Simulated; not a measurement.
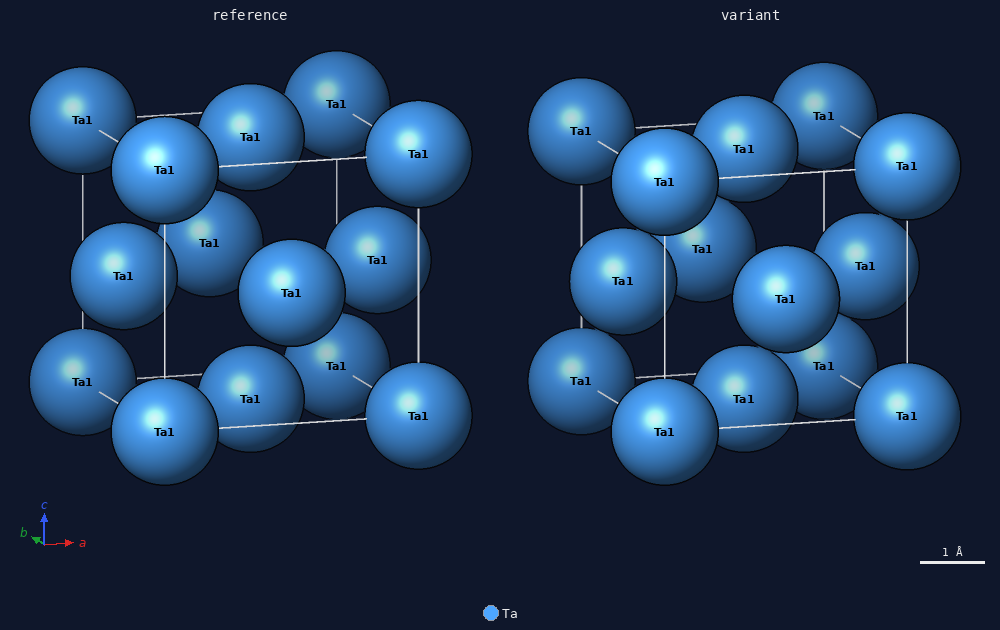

Left: a symmetric starting cell of Ta. Right: the same structure after one change, at the same scale. A spheres-only model of the conventional cell (4 times the calculation's cell), seen slightly off an axis. Lengths and directions refer to the drawn axes.

The calculation used DFT PBE, scalar-relativistic, plane waves, PAW. Settings: plane-wave cutoff 420 eV; k-point mesh 16 × 16 × 16; occupations gaussian; smearing width 0.1 eV; no spin polarisation.

> What was changed?

The cell is strained by +1.6 % along b and −4.4 % across it (volume −7.3 %), the atoms keeping their fractional coordinates. No relaxation follows. The starting cell wasn't computed here and needn't be at equilibrium, so the pressure needn't be due to the change alone.

> How do the computed properties respond?

Among the bonded contacts that change: Ta–Ta 2.984 → 2.851 to 2.942 Å. The space group (tolerance 0.01 Å) goes from Fm-3m (No. 225) to I4/mmm (No. 139). The pressure is 16.2 GPa (not all of it need come from the change, since the unchanged cell can be under pressure at this level too). The principal stresses (compression positive) are 22.3 GPa along b and 13.2 GPa across it. All forces vanish by symmetry.

Cost: the PBE single point behind this needed 6.8 s of wall time on one thread (processor not recorded). Launch command: `dft run input.yaml --threads 1 --pin off --max-ram 1331MiB --backend cpu --events-out ev --progress --plain --runs-dir out`. The program was a development build.
